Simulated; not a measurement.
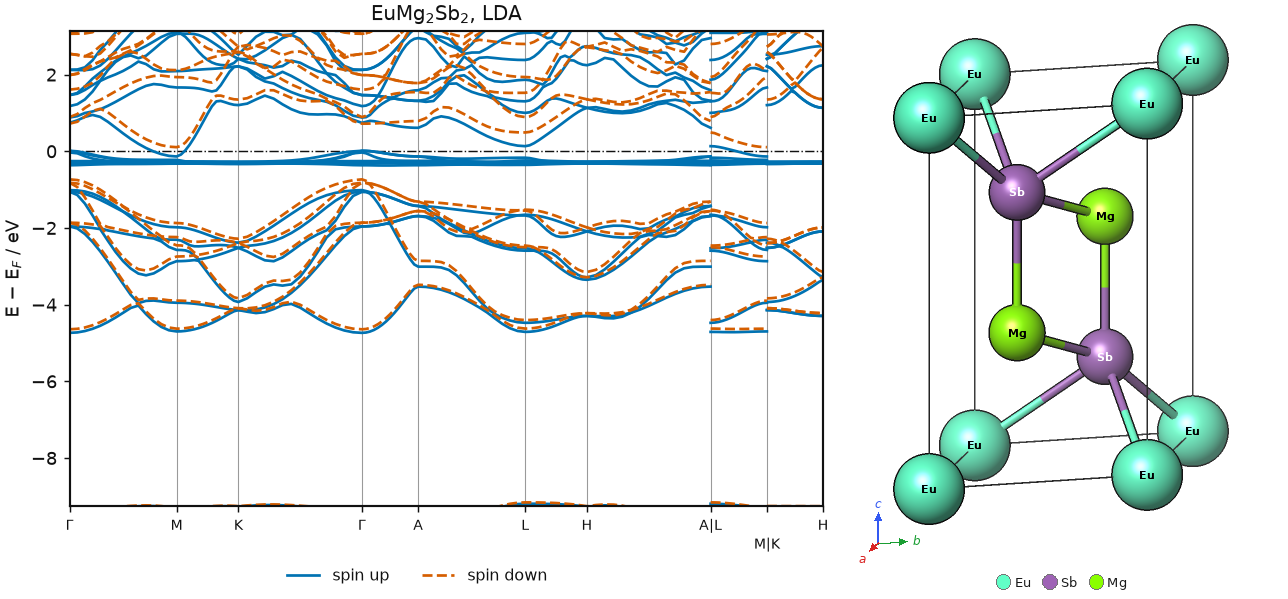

Band structure, beside the structure. Energies are counted from the Fermi level.

System: EuMg2Sb2, space group P-3m1, 5 atoms in the cell.

```cif
data_structure
_symmetry_space_group_name_H-M 'P-3m1'
_symmetry_Int_Tables_number 164
_cell_length_a 4.6950
_cell_length_b 4.6950
_cell_length_c 7.7240
_cell_angle_alpha 90.000
_cell_angle_beta 90.000
_cell_angle_gamma 120.000
_cell_volume 147.45
loop_
_atom_site_label
_atom_site_type_symbol
_atom_site_symmetry_multiplicity
_atom_site_Wyckoff_symbol
_atom_site_fract_x
_atom_site_fract_y
_atom_site_fract_z
_atom_site_occupancy
Eu1 Eu 1 a 0.00000 0.00000 0.00000 1
Sb1 Sb 2 d 0.33333 0.66667 0.25290 1
Mg1 Mg 2 d 0.66667 0.33333 0.36920 1
```

Level of theory: LDA, built-in PAW, collinear spin, ferromagnetic start, no spin-orbit coupling, 7×7×4 k mesh, 420 eV cutoff, Fermi-Dirac smearing of 0.05 eV.

Question: Metal or insulator? Look at both spins.

Answer: A half-metal: spin-up bands cross the Fermi level, while the spin-down bands leave a gap of 0.84 eV along the path around it. The cell's moment is 7.0 μB, a whole number as a half-metal requires.

Question: Which levels at A lie nearest to the Fermi level?

Answer: At A the nearest levels lie 0.14 eV below and 0.61 eV above the Fermi level.

Question: Are there flat bands near the Fermi level?

Answer: 6 bands within 1.5 eV of the Fermi level are narrower than 0.3 eV along the path; they lie between −0.4 and 0.0 eV and signal localised states.

The run ends ferromagnetic, with 7.00 μB a cell. Without U or exact exchange the open f shell lies at the Fermi level, which spoils levels, moments and volumes. Spin-orbit coupling is left out, which matters for Eu and Sb. The magnetic state is the one that this start led to; another may lie lower. The PAW data sets were made with another functional.

Cost: the LDA band structure behind this (5 atoms in its input) needed 49 s on 2 threads of Arm Neoverse V2, with a peak memory of 0.95 GiB. Launch command: `dft run input.yaml --threads 2 --pin off --max-ram 5632MiB --backend cpu --events-out ev --progress --plain --runs-dir out`. The host was shared with other jobs. The program was a development build.
